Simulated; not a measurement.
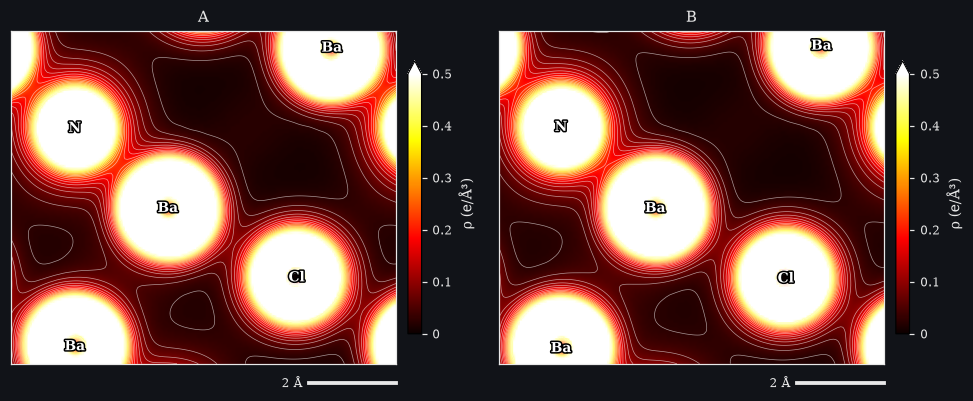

Ba₂NCl. The valence electron density of two cells that differ in size, on the (101̄) plane of each (indices in the axes of the calculation cell), at one length scale and on one colour scale; one has 28.8 and the other 30.0 Å³ an atom.

All numbers below come from Kohn-Sham DFT of a periodic cell, PBE, built-in PAW.

Core electrons are frozen (PAW), and the valence fields are smoothed inside the atomic spheres.

The larger cell:

```yaml
crystal:
  lattice:
    - [4.21331, 0.00000, 0.00000]
    - [-2.10665, 1.21628, 7.79794]
    - [2.10665, -3.64883, 0.00000]
  atoms:
    - { symbol: Ba, position: [0.76854, 0.30563, 0.76854] }
    - { symbol: Ba, position: [0.23146, 0.69437, 0.23146] }
    - { symbol: Cl, position: [0.00000, 0.00000, 0.00000] }
    - { symbol: N, position: [0.50000, 0.50000, 0.50000] }
```

The smaller cell: a = 4.160 Å, b = 8.064 Å, c = 4.160 Å, α = 104.95°, β = 60.00°, γ = 104.95°.

> Which panel shows the smaller cell, and what does the compression change?

Panel A is the smaller cell, by 4 % in volume. From the larger cell to the smaller, Ba–Cl goes from 3.41 to 3.36 Å, and the density at its midpoint from 0.09 to 0.1 e/Å³; Ba–N goes from 2.87 to 2.83 Å, and the density at its midpoint from 0.21 to 0.22 e/Å³; the pressure goes from −2.4 to −1.0 GPa; the Kohn–Sham gap goes from 1.2 eV to 1.1 eV.

Time and hardware: of two timed runs behind this (PBE single point; inputs of 4 atoms), the shorter needed 7.4 s of wall time and the longer 7.7 s, on 2 threads of Intel Xeon at 2.7 GHz. Launch command: `dft run input.yaml --threads 2 --pin off --max-ram 5120MiB --backend cpu --events-out ev --progress --plain --runs-dir out`. The hosts were shared, so the times are rough. The program was a development build.
